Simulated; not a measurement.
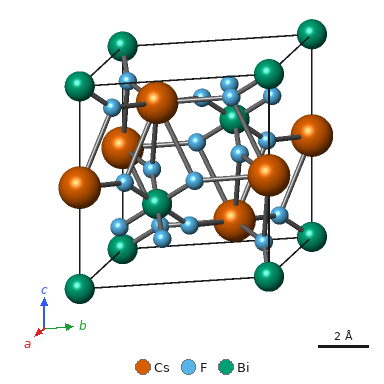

Structure drawing (ball-and-stick), viewed slightly off an axis. The wireframe shows the conventional unit cell. Cell: a = 7.96 Å, b = 7.96 Å, c = 8.31 Å, α = 90.00°, β = 90.00°, γ = 120.00°.

The geometry is that of a structure as deposited in the Crystallography Open Database, scaled to 101.3 % of the listed volume, without relaxation. It went into a calculation with the program.

### State composition, symmetry and coordination.

The material is CsBiF$_{6}$. Space group: R-3 (No. 148). Lattice: rhombohedral (trigonal R). The cell comprises 3 formula units: 3 Cs, 3 Bi, 18 F. Each Cs atom is coordinated by twelve F at about 3.0 to 3.5 Å. Around each F lie two Cs and one Bi (about 3.0 to 3.5 Å to Cs, 2.0 Å to Bi). The neighbours of Bi are six F in an octahedral arrangement at about 2.0 Å. With all bonds counted the structure is a three-dimensional framework. Leaving out the bonds to Cs, what remains is separate BiF6 groups.

Electronic-structure method: DFT, PAW plane waves, PBE. Parameters: a plane-wave cutoff of 420 eV, k-points about 0.24 Å⁻¹ apart, Fermi-Dirac smearing of 0.1 eV, no spin polarisation.

### Metal or not?

An insulator at this level, with a gap of 3.89 eV on the k-mesh.

### What net charge does each kind of atom have (Bader)?

Cs +0.96 e; Bi +2.96 e; F -0.65 e.

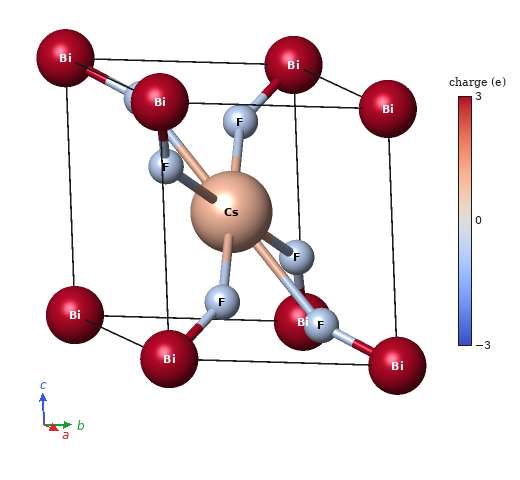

The atoms coloured by those charges. The run's cell of 8 atoms is drawn, so axes and origin can differ from the first picture.

### Is this an equilibrium geometry for the method given?

No. The largest force is 1.46 eV/Å, on F. The pressure is 7.6 GPa, so the cell would expand.

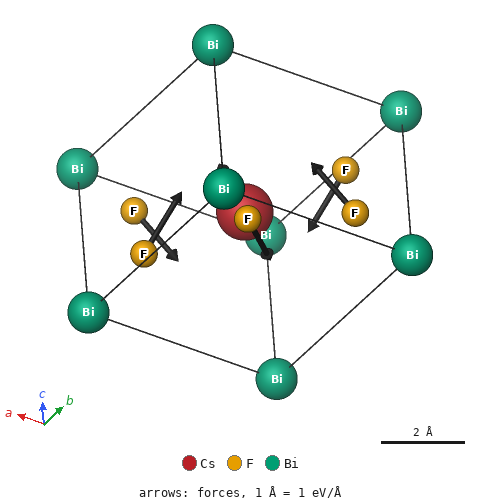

The forces as arrows. The run's cell of 8 atoms is drawn, so axes and origin can differ from the first picture.

Run time: the run behind this (8 atoms in its input) took 49 s of wall time on one thread (processor not recorded). The program was a development build.
